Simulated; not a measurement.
```cif
data_structure
_symmetry_space_group_name_H-M 'P 1'
_symmetry_Int_Tables_number 1
_cell_length_a 5.3755
_cell_length_b 5.3755
_cell_length_c 13.3933
_cell_angle_alpha 90.000
_cell_angle_beta 90.000
_cell_angle_gamma 120.000
_cell_volume 335.16
loop_
_atom_site_label
_atom_site_type_symbol
_atom_site_fract_x
_atom_site_fract_y
_atom_site_fract_z
_atom_site_occupancy
Al1 Al 0.66667 0.33333 0.55553 1
Al2 Al 0.33333 0.66667 0.88887 1
Al3 Al 0.00000 0.00000 0.22220 1
Al4 Al 0.00000 0.00000 0.72220 1
Al5 Al 0.66667 0.33333 0.05553 1
Al6 Al 0.33333 0.66667 0.38887 1
Bi1 Bi 0.66667 0.33333 0.33333 1
Bi2 Bi 0.33333 0.66667 0.66667 1
Bi3 Bi 0.00000 0.00000 0.00000 1
Bi4 Bi 0.66667 0.33333 0.83333 1
Bi5 Bi 0.00000 0.00000 0.50000 1
Bi6 Bi 0.33333 0.66667 0.16667 1
O1 O 0.53260 0.00990 0.95810 1
O2 O 0.86593 0.67657 0.62477 1
O3 O 0.19927 0.34323 0.29143 1
O4 O 0.99010 0.52270 0.95810 1
O5 O 0.32343 0.18937 0.62477 1
O6 O 0.65677 0.85603 0.29143 1
O7 O 0.81063 0.13407 0.62477 1
O8 O 0.47730 0.46740 0.95810 1
O9 O 0.14397 0.80073 0.29143 1
O10 O 0.99010 0.46740 0.45810 1
O11 O 0.65677 0.80073 0.79143 1
O12 O 0.32343 0.13407 0.12477 1
O13 O 0.47730 0.00990 0.45810 1
O14 O 0.14397 0.34323 0.79143 1
O15 O 0.81063 0.67657 0.12477 1
O16 O 0.86593 0.18937 0.12477 1
O17 O 0.53260 0.52270 0.45810 1
O18 O 0.19927 0.85603 0.79143 1
```

Space group R3c; not relaxed (largest force 0.6 eV/Å); the calculation finds a residual pressure of about 7 GPa at this fixed cell.

The calculation used DFT PBE, scalar-relativistic, plane waves, PAW.

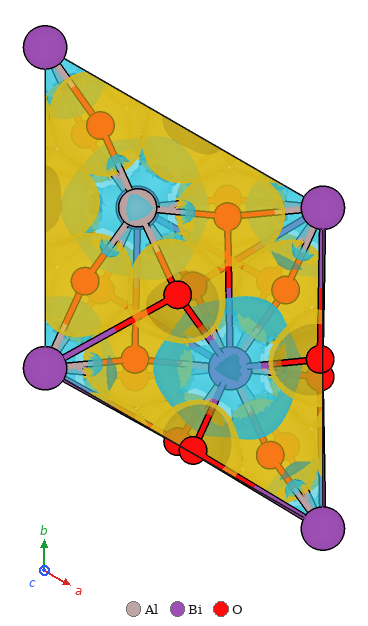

AlBiO3. Density of the crystal less the sum of free-atom densities: yellow surfaces at +0.08 and cyan ones at −0.08 e/Å³, in the conventional cell seen along the c axis (the regions close to the nuclei are left out). Cores are masked to 0.8 Å (Al), 0.9 Å (Bi) and 0.6 Å (O).

In a PAW calculation such maps are meaningful between the atoms, not at the nuclei.

Read the map: where is density gained and where lost?

Al–O (1.85 Å): Δρ is +0.14 e/Å³ at the midpoint (close to a masked core, so read it with care). Bi–O (2.25 Å): Δρ is −0.011 e/Å³ at the midpoint (close to a masked core, so read it with care). Al–Bi (2.98 Å): Δρ is −0.07 e/Å³ at the midpoint. Over the whole cell, outside the masked cores, the largest gain lies at the edge of the masked core of O, and the largest loss, 0.13 e/Å³, lies 1.0 Å from a bismuth nucleus and 1.5 Å from an oxygen one. In all about 0.29 e an atom is rearranged against the free atoms. Bader charges: Al +2.55, Bi +1.87 and O −1.48 e.

Metal or insulator at this level?

It is gapped, with a Kohn–Sham gap of 3.0 eV on the k-point mesh.

The run took 5.2 min on 1 thread of Arm Neoverse N1, on a shared host, peak memory 0.83 GiB.
